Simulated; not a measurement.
System: NiSi, space group Pnma (No. 62), 8 atoms in the cell.

```cif
data_structure
_symmetry_space_group_name_H-M 'P 1'
_symmetry_Int_Tables_number 1
_cell_length_a 5.1731
_cell_length_b 3.3381
_cell_length_c 5.6049
_cell_angle_alpha 90.000
_cell_angle_beta 90.000
_cell_angle_gamma 90.000
_cell_volume 96.79
loop_
_atom_site_label
_atom_site_type_symbol
_atom_site_fract_x
_atom_site_fract_y
_atom_site_fract_z
_atom_site_occupancy
Ni1 Ni 0.99221 0.75000 0.81248 1
Ni2 Ni 0.50779 0.25000 0.31248 1
Ni3 Ni 0.49221 0.75000 0.68752 1
Ni4 Ni 0.00779 0.25000 0.18752 1
Si1 Si 0.67872 0.25000 0.91750 1
Si2 Si 0.82128 0.75000 0.41750 1
Si3 Si 0.17872 0.25000 0.58250 1
Si4 Si 0.32128 0.75000 0.08250 1
```

Computed with an electronic-structure code: PBE, all-electron LAPW, collinear spin, ferromagnetic start that ends with little or no moment, no spin-orbit coupling, 5×8×5 k mesh in the self-consistent step, Fermi-Dirac smearing of 0.05 eV.

Predict the main features of the band structure and density of states. The path is Γ–X–S–Y–Γ–Z–U–R.

A metal: 4 bands cross the Fermi level along this path. At U the nearest levels lie 1.74 eV below and 0.09 eV above the Fermi level. The density of states at the Fermi level is about 2.5 per eV and cell (mean within 0.25 eV), or 0.31 per atom.

The density of states comes from the program's own step for it, whose mesh and broadening can differ from those of the self-consistent step. Bands are joined in order of energy, so crossings between the computed points show as kinks or gaps. In reduced coordinates of the cell that was run, X is (0, −0.5, 0), S is (−0.5, −0.5, 0), Y is (−0.5, 0, 0), Z is (0, 0, −0.5), U is (0, −0.5, −0.5) and R is (−0.5, −0.5, −0.5).

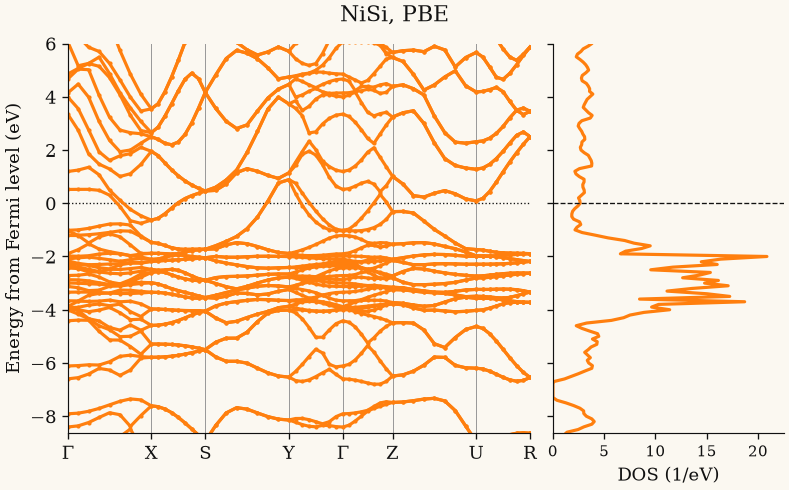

Band structure and density of states. Energies are counted from the Fermi level. The path runs straight from each named point to the next.

The run behind this (8 atoms in its input) needed 85 s (wall time) on 4 threads of Intel Xeon Platinum 8375C (Ice Lake), with a peak memory of 1.5 GiB. Launch command: `dft run input.yaml --threads 4 --pin off --max-ram 14336MiB --backend cpu --events-out ev --progress --plain --runs-dir out`. The host was shared with other jobs. The program was a development build.
